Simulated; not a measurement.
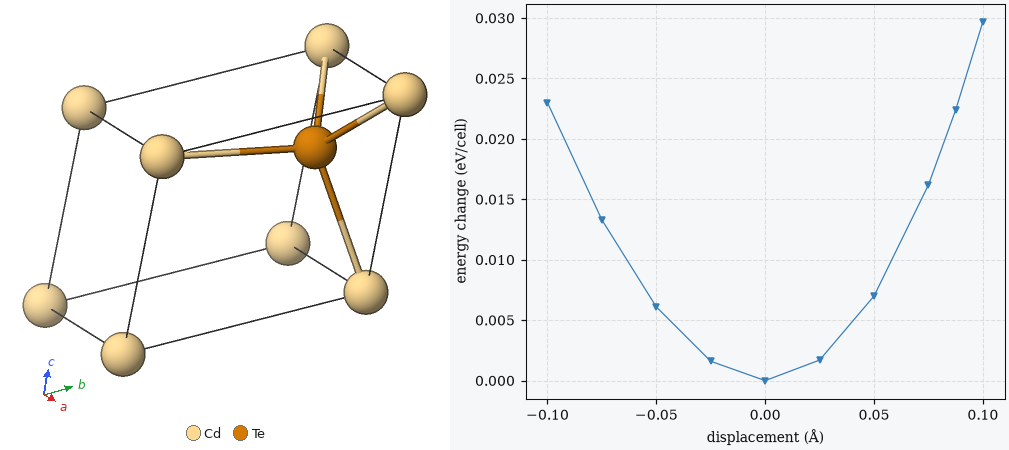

Plotted: energy change against displacement for CdTe, space group F-43m (No. 216). The cell is drawn beside the plot.

The given structure:
```xyz
2
Lattice="0.0000 3.2050 3.2050 3.2050 0.0000 3.2050 3.2050 3.2050 0.0000" Properties=species:S:1:pos:R:3 pbc="T T T"
Cd    0.0000    0.0000    0.0000
Te    4.8075    4.8075    4.8075
```

How it was computed, with an electronic-structure code: all atoms of one element of a crystal moved along a line, all else fixed, by plane-wave density functional theory with PAW datasets, free energies less that of the undisturbed cell; scalar-relativistic. Level: PBE, no spin polarisation.

- wave cutoff: 420 eV
- k mesh: 8×8×8
- occupations: Gaussian
- smearing width: 0.05 eV
- k shift: (0, 0, 0) (mesh steps)
- start: as given
- moved element: Te
- direction: (0.5774, 0.5774, 0.5774) (Cartesian unit vector)

**Does the undistorted structure sit at the bottom of the curve?**

Yes: the energy rises on both sides of the starting structure, which is therefore a minimum along this path.

**What does the calculation give for the harmonic force constant k (E = k x²/2 near the start)?**

5.23 eV/Å².

Note: reference crystal is not relaxed.

The computed values:

```
displacement (Å)  energy change (eV/cell)
         -0.1000                   0.0230
         -0.0750                   0.0133
         -0.0500                   0.0061
         -0.0250                   0.0016
          0.0000                   0.0000
          0.0250                   0.0017
          0.0500                   0.0070
          0.0750                   0.0162
          0.0875                   0.0224
          0.1000                   0.0297
```

Time and hardware: 10 of the runs behind this (PBE single point; inputs of 2 atoms) took 1.6 to 3.8 s of wall time each (median 2.9 s), on 1 to 2 threads of AMD EPYC 9R45 (Zen 5) or Arm Neoverse V2. Launch command of the longest: `dft run input.yaml --threads 1 --pin off --max-ram 2560MiB --backend cpu --events-out ev --progress --plain --runs-dir out`. The hosts were shared, and the program was a development build.
